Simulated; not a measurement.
# Fermi surface of YNiBC in space group P4/nmm

The calculation's input:

```yaml
crystal:
  lattice:
    - [3.590051, 0.0, 0.0]
    - [0.0, 3.590051, 0.0]
    - [0.0, 0.0, 7.543554]
  atoms:
    - { symbol: "Y", position: [0.5, 0.0, 0.834844] }
    - { symbol: "Y", position: [0.0, 0.5, 0.165156] }
    - { symbol: Ni, position: [0.5, 0.5, 0.5] }
    - { symbol: Ni, position: [0.0, 0.0, 0.5] }
    - { symbol: B, position: [0.0, 0.5, 0.643717] }
    - { symbol: B, position: [0.5, 0.0, 0.356283] }
    - { symbol: C, position: [0.5, 0.0, 0.1581] }
    - { symbol: C, position: [0.0, 0.5, 0.8419] }
basis:
  ecutwfc: 420
kpoints:
  mp_grid: { grid: [12, 12, 6] }
hamiltonian:
  xc: pbe
  pseudopotentials: { kind: paw }
scf:
  occupations: { method: gaussian, width: 0.05 }
output:
  forces: true
  eigenvalues: true
  eigenstates:
    nscf_kmesh: { grid: [30, 30, 14] }
    top_band: c6
    de_dk: true
    localisation: true
  stress: true
checkpoint:
  write: ck
  compress: false
  write_wavefunctions: false
  write_every: 100000
```

Command:

```sh
dft run input.yaml --threads 2 --pin off --max-ram 5120MiB --backend cpu --events-out ev --progress --plain --runs-dir out
```

These are results of DFT PBE, scalar-relativistic, plane waves, PAW; levels and slopes on a dense k mesh at the converged density, not measurements. No spin polarisation. The levels come from a k mesh of 30×30×14 points. Unrelaxed database geometry. The cell comes from a database of computed structures, not from a measurement.

Part 1: The sheets

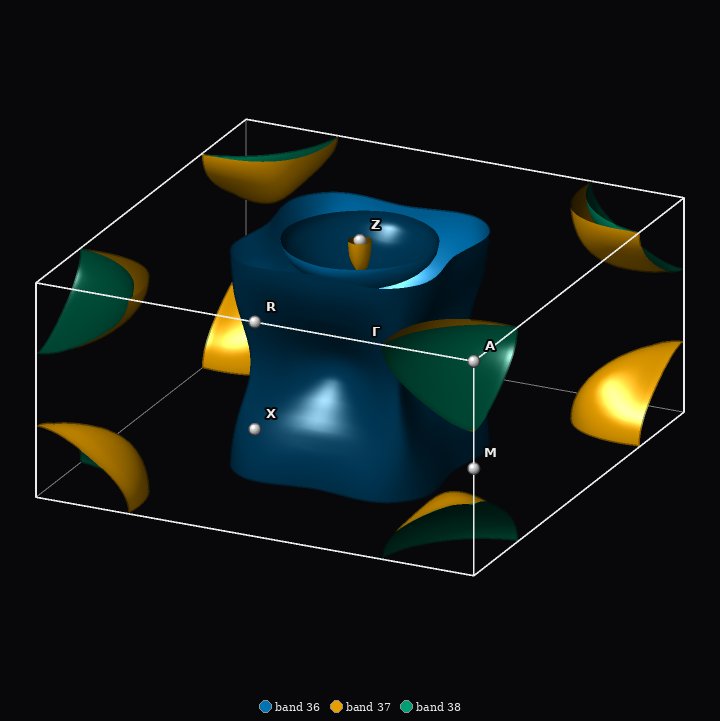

The figure shows the computed Fermi surface of this crystal. Each colour is one band. The brighter face of a sheet looks towards empty states.

Summarise the topology of this Fermi surface.

Answer. Three bands cross the Fermi level; this is a three-dimensional metal.

Band 36: one electron pocket centred at Z (2.1 % of the zone) and one open hole tube parallel to Γ–Z.
Band 37: one electron pocket centred at A (6.9 % of the zone) and one electron pocket centred at Z, no more than about three mesh steps wide (0.05 % of the zone).
Band 38: one electron pocket centred at A (4.7 % of the zone).
A pocket cut by a face of the zone is counted once with the part on the opposite face.

Part 2: Cuts and bands

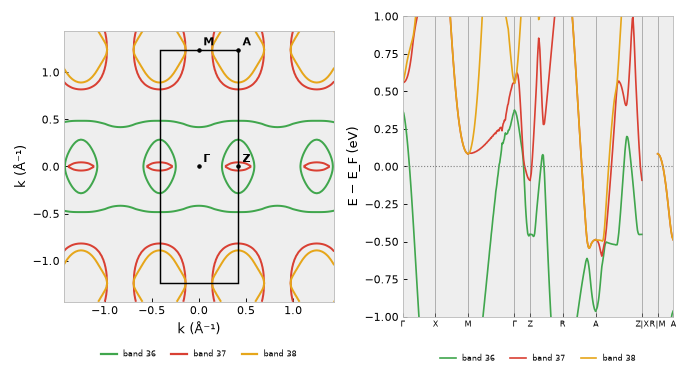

This crystal: cut through the Fermi surface in the plane through Γ, Z and M, and the bands that cross the Fermi level.

Give each band's level at the labelled points, in eV from the Fermi level.

Answer.
```tsv
band	Γ	Z	M	A	R	X
band 36	+0.37	−0.45	below	−0.96	below	below
band 37	+0.56	−0.09	+0.08	−0.49	above	above
band 38	+0.56	above	+0.08	−0.49	above	above
```

Negative values are filled states; "above" and "below" lie outside the plotted window.

Part 3: Nesting

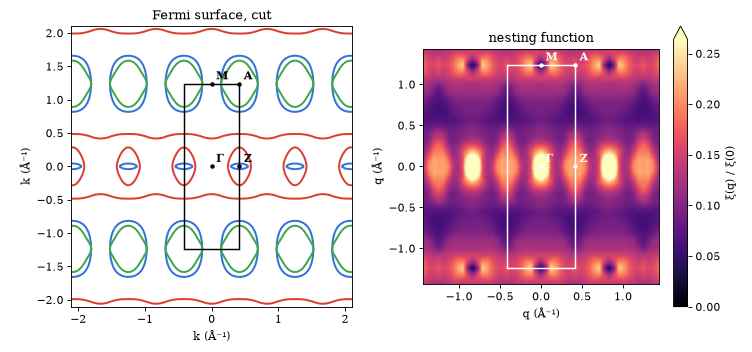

This crystal: a cut of the Fermi surface and the nesting function ξ(q) = Σ δ(ε_k) δ(ε_k+q) over all sheets (each δ a Gaussian as wide as the level changes between mesh points, at least 0.03 eV; heights depend on it), both in the plane through Γ, Z and M.

Where is the strongest nesting away from q = 0?

Answer. The highest maximum lies on the M–A line, at q = (−0.50, −0.50, 0.14) in units of the primitive reciprocal vectors. It reaches 0.24 of the value at q = 0, against a mean of 0.08. A peak of ξ alone doesn't prove an instability there.

Part 4: Speeds

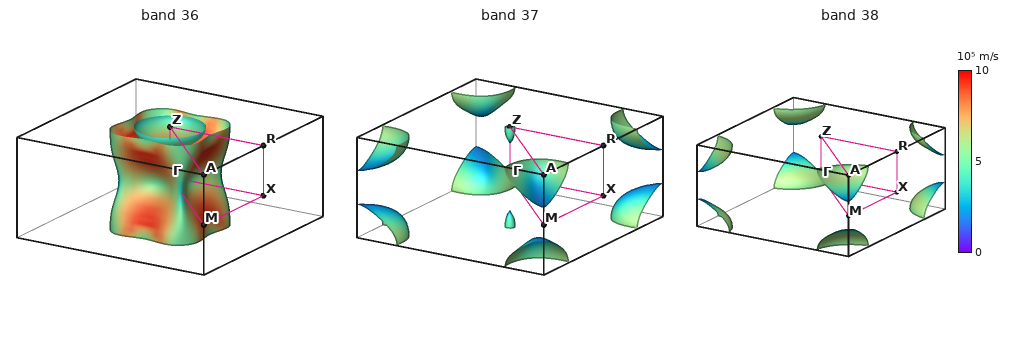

Fermi surface of this crystal, coloured by the Fermi speed.

How fast are the electrons on each sheet?

Answer. Band 36: 4.1 to 9.1 × 10⁵ m/s over most of the sheet, 6.4 × 10⁵ m/s on average over states. Band 37: 2.0 to 5.9 × 10⁵ m/s over most of the sheet, 3.6 × 10⁵ m/s on average over states. Band 38: 2.4 to 6.2 × 10⁵ m/s over most of the sheet, 4.9 × 10⁵ m/s on average over states.

Part 5: Weight on the atoms

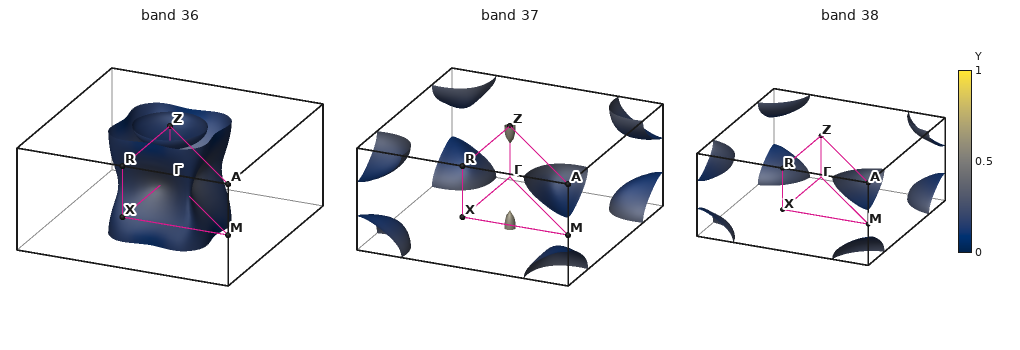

Fermi surface of this crystal, coloured by the weight of the states on Y (Voronoi cells).

How much Y character do the sheets have, and what else?

Answer. Band 36: Ni (37 %), C (26 %), Y (19 %) and B (18 %). Band 37: Ni (57 %), Y (21 %), C (12 %) and B (10 %). Band 38: Ni (47 %), Y (22 %), C (18 %) and B (13 %).

Part 6: Quantum oscillations

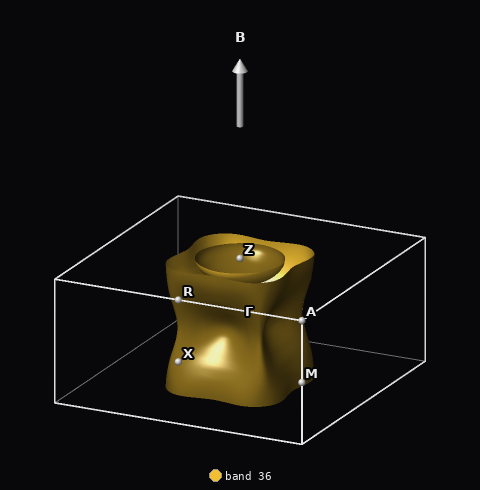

A band of this crystal with a closed pocket at the Fermi level (other bands may have more); the arrow B points along [001]. One band is drawn. The brighter face of a sheet looks towards empty states. Conventional cell: a = 3.59 Å, b = 3.59 Å, c = 7.54 Å, α = 90.00°, β = 90.00°, γ = 90.00°.

Estimate the largest cross-section normal to [001], and the quantum-oscillation frequency for a field along [001], of the pocket of band 36 at Z.

Answer. The electron pocket of band 36 at Z: about 0.25 Å⁻², so F = ħA/2πe ≈ 2.7 kT; it holds 0.042 electrons per cell.

Spin-orbit coupling is left out; with Y it can split, shift or remove sheets. A magnetic state wasn't tried and may lie lower. Necks and pockets thinner than about two mesh steps aren't resolved, so separate pockets may in truth be joined.

Cost: 3.7 min on 2 threads of Arm Neoverse N1, on a shared host, peak memory 1.9 GiB.
